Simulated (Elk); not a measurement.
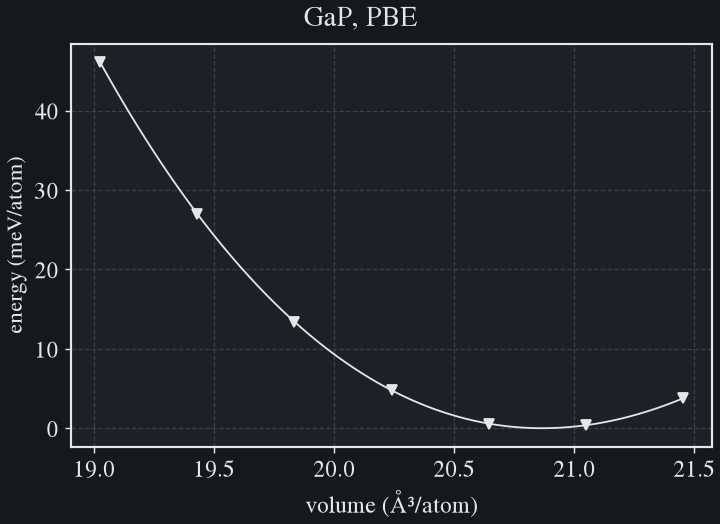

The figure shows the energy against volume for GaP, space group F-43m (No. 216).

Cell as given: a = 3.854 Å, b = 3.854 Å, c = 3.854 Å, α = 60.00°, β = 60.00°, γ = 60.00°; 2 atoms.

How it was computed, with Elk 11.2.3 (patched build): all-electron LAPW DFT, no spin polarisation; energies at scaled volumes of the given cell, shape and fractions fixed, counted from the fit's minimum, third-order Birch-Murnaghan fit. Level: PBE.

```tsv
setting	value
k mesh	8×8×8
occupations	Fermi–Dirac
smearing width	0.05 eV
potentials	APW+lo converged
program settings	rgkmax 10
```

The numbers behind the figure:

```json
{"volume (Å³/atom)": "19.03", "energy (meV/atom)": "46.11"}
{"volume (Å³/atom)": "19.43", "energy (meV/atom)": "27.00"}
{"volume (Å³/atom)": "19.84", "energy (meV/atom)": "13.42"}
{"volume (Å³/atom)": "20.24", "energy (meV/atom)": "4.77"}
{"volume (Å³/atom)": "20.65", "energy (meV/atom)": "0.57"}
{"volume (Å³/atom)": "21.05", "energy (meV/atom)": "0.38"}
{"volume (Å³/atom)": "21.45", "energy (meV/atom)": "3.77"}
```

Cost: the PBE equation of state behind this (2 atoms in its input) took 9.4 min of wall time on 4 threads of Arm Neoverse V2. The command was `OMP_NUM_THREADS=4 elk`. The host was shared with other jobs.
